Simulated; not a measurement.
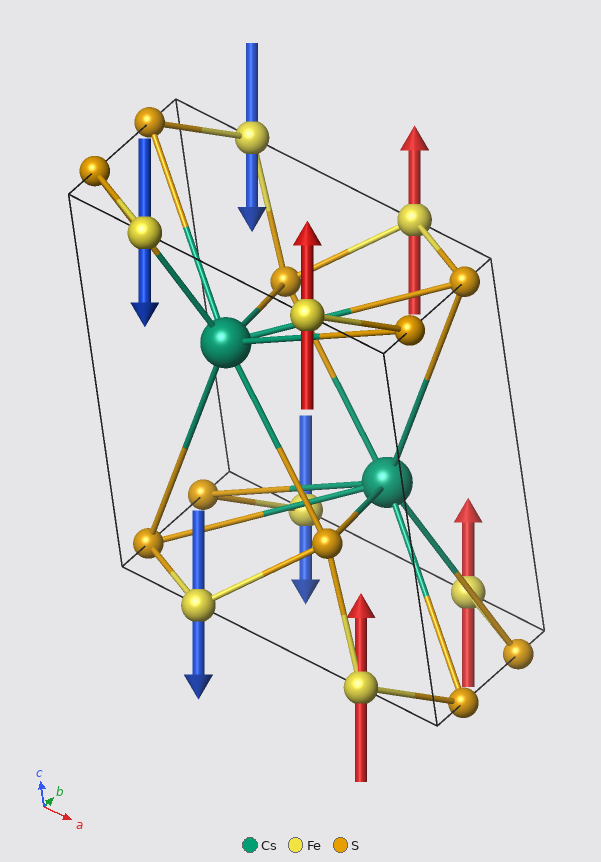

A ball-and-stick rendering, viewed slightly off an axis. The edges of the cell (the run's own, in a reduced setting) are marked. Arrows are the site magnetic moments above 0.25 μB (those induced on non-metal atoms are left out); longer means larger, and red and blue are up and down (without spin-orbit coupling the axis itself is arbitrary).

This is the lowest state found for CsFeS2. Electronic-structure method: DFT, PAW plane waves, r2SCAN. Parameters: plane waves up to 500 eV, k-points about 0.36 Å⁻¹ apart, Fermi-Dirac smearing of 0.067 eV, collinear spins.

How are the moments ordered?

Antiferromagnetic (within this cell). Site moments: 1 Fe +3.3 μB and 1 Fe −3.3 μB. The net spin moment of the whole cell is 0.0 μB.

The model is a structure as deposited in the Crystallography Open Database, scaled to 104.8 % of the listed volume; its atoms and cell weren't optimised. It went into a calculation with the program.

Timing: the run behind this (8 atoms in its input) took 7 min on one thread (processor not recorded). The program was a development build.
